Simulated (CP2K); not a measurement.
## A series of single points on MoP

System: MoP (P-6m2, 2 atoms in the cell).
Method: Kohn-Sham DFT of a periodic cell, PBE, GTH-PBE with UZH-TZVP basis, no spin polarisation (CP2K 2026.2).

The 6 runs differ only in the geometry, by an even scaling of the cell at fixed fractional positions. The structure derives from an entry of the Crystallography Open Database.

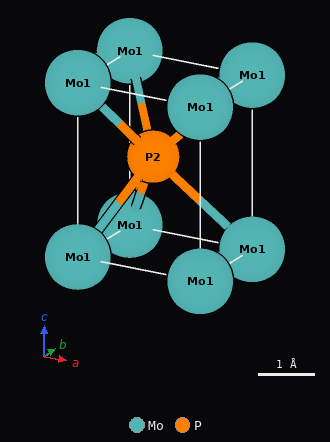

Figure 1. The structure of run 4 (ball-and-stick view of the cell of the calculation, seen slightly off an axis; atoms are numbered from 1 in the order of the input).

**Input of run 4**
```
&GLOBAL
  PROJECT mop_eos
  RUN_TYPE ENERGY_FORCE
  PRINT_LEVEL LOW
&END GLOBAL
&FORCE_EVAL
  METHOD QS
  STRESS_TENSOR ANALYTICAL
  &DFT
    BASIS_SET_FILE_NAME BASIS_MOLOPT_UZH
    POTENTIAL_FILE_NAME POTENTIAL_UZH
    WFN_RESTART_FILE_NAME previous-RESTART.kp
    &MGRID
      CUTOFF 450
      REL_CUTOFF 60
      NGRIDS 4
    &END MGRID
    &QS
      METHOD GPW
      EPS_DEFAULT 1.0E-10
    &END QS
    &KPOINTS
      SCHEME MONKHORST-PACK 10 10 8
      GAMMA_CENTERED T
      SYMMETRY T
      SYMMETRY_BACKEND SPGLIB
    &END KPOINTS
    &SCF
      SCF_GUESS RESTART
      EPS_SCF 1.0E-6
      MAX_SCF 100
      ADDED_MOS 13
      CHOLESKY OFF
      EPS_EIGVAL 1.0E-7
      &DIAGONALIZATION ON
        ALGORITHM STANDARD
      &END DIAGONALIZATION
      &MIXING ON
        METHOD BROYDEN_MIXING
        ALPHA 0.4
        BETA 1.5
        NBUFFER 8
      &END MIXING
      &SMEAR ON
        METHOD FERMI_DIRAC
        ELECTRONIC_TEMPERATURE [K] 580.226
      &END SMEAR
    &END SCF
    &XC
      &XC_FUNCTIONAL
        &GGA_X_PBE
        &END GGA_X_PBE
        &GGA_C_PBE
        &END GGA_C_PBE
      &END XC_FUNCTIONAL
    &END XC
    &PRINT
      &KPOINTS ON
      &END KPOINTS
      &MULLIKEN ON
      &END MULLIKEN
      &MO ON
        ENERGIES T
        OCCUPATION_NUMBERS T
        &EACH
          QS_SCF 0
        &END EACH
        ADD_LAST NUMERIC
      &END MO
    &END PRINT
  &END DFT
  &SUBSYS
    &CELL
      A 3.2443449929 0.0000000000 0.0000000000
      B -1.6221724965 2.8096851825 0.0000000000
      C 0.0000000000 0.0000000000 3.2121330662
      PERIODIC XYZ
    &END CELL
    &COORD
      SCALED
      Mo  0.0000000000 0.0000000000 0.0000000000
      P   0.3333333333 0.6666666667 0.5000000000
    &END COORD
    &KIND Mo
      BASIS_SET TZVP-MOLOPT-PBE-GTH-q14
      POTENTIAL GTH-PBE-q14
    &END KIND
    &KIND P
      BASIS_SET TZVP-MOLOPT-PBE-GTH-q5
      POTENTIAL GTH-PBE-q5
    &END KIND
    &PRINT
      &ATOMIC_COORDINATES ON
      &END ATOMIC_COORDINATES
      &CELL ON
      &END CELL
    &END PRINT
  &END SUBSYS
  &PRINT
    &FORCES ON
    &END FORCES
    &STRESS_TENSOR ON
    &END STRESS_TENSOR
  &END PRINT
&END FORCE_EVAL
```

Command:
```bash
OMP_NUM_THREADS=1 cp2k.psmp -i mop_eos.inp -o mop_eos.out
```

Run 5 differs from it as follows:
```diff
-      A 3.2443449929 0.0000000000 0.0000000000
-      B -1.6221724965 2.8096851825 0.0000000000
-      C 0.0000000000 0.0000000000 3.2121330662
+      A 3.2654127585 0.0000000000 0.0000000000
+      B -1.6327063793 2.8279304027 0.0000000000
+      C 0.0000000000 0.0000000000 3.2329916576
```

**Results, with one run withheld**

| run | volume per atom (Å³) | free energy per atom, from the lowest run given (meV) | pressure (GPa) |
| --- | --- | --- | --- |
| 1 | 13.492 | 67.08 | 20.85 |
| 2 | 13.779 | 35.42 | 14.60 |
| 3 | 14.066 | 14.39 | 8.98 |
| 4 | 14.640 | 0.00 | −0.60 |
| 5 | 14.927 | ? | ? |
| 6 | 15.214 | 16.49 | −8.32 |

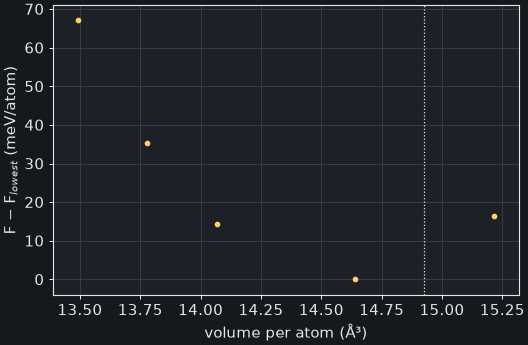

Figure 2. Free energy per atom of the runs given; the dotted line marks run 5.

Fit the runs given and predict run 5.

A cubic polynomial in V^(−2/3) (the Birch–Murnaghan form), fitted to the 5 runs given, misses them by under 0.01 meV per atom. With x = V^(−2/3) − 0.17040 Å⁻², it reads F = 7.2417 + 4891.5 x + 8.2073e+05 x² + 1.0868e+06 x³ (meV per atom). At run 5 it gives 4.79 meV per atom, and the run itself gives 4.79. The slope of the fit gives a pressure −dF/dV of −4.67 GPa there, and the run prints −4.67 GPa. The fit has its minimum at 14.600 Å³ per atom, where V d²F/dV² gives 222 GPa. Cell shape and fractional positions are held, so this is the stiffness under even scaling; the relaxed bulk modulus wasn't computed.

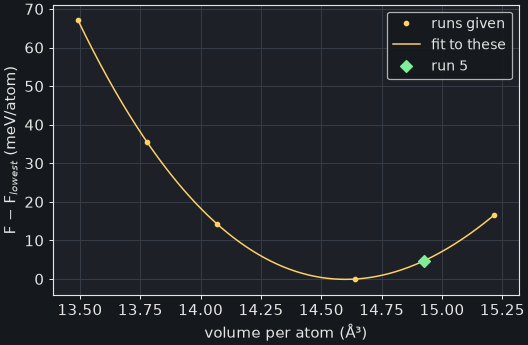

Figure 3. The fit and the withheld run.

**Some lines of the output (run 5)**
```
[...]
 CELL| Volume [angstrom^3]:                                            29.854609
 CELL_REF| Volume [angstrom^3]:                                        29.854609
                        Smear method:                                FERMI_DIRAC
  Step     Update method      Time    Convergence         Total energy    Change
  Fermi energy:                                                 0.50408701632454
  Total energy:                                               -74.45934370594547
  Total energy (extrapolated to T->0):                        -74.45926111642997
 MO| E(Fermi):            0.504087 a.u.         13.716905 eV
```

Time and hardware: 6 timed runs behind this (PBE single point; inputs of 2 atoms) took 63 to 93 s of wall time each (median 80 s), on one thread of Arm Neoverse V1. The hosts were shared, so the times are rough.
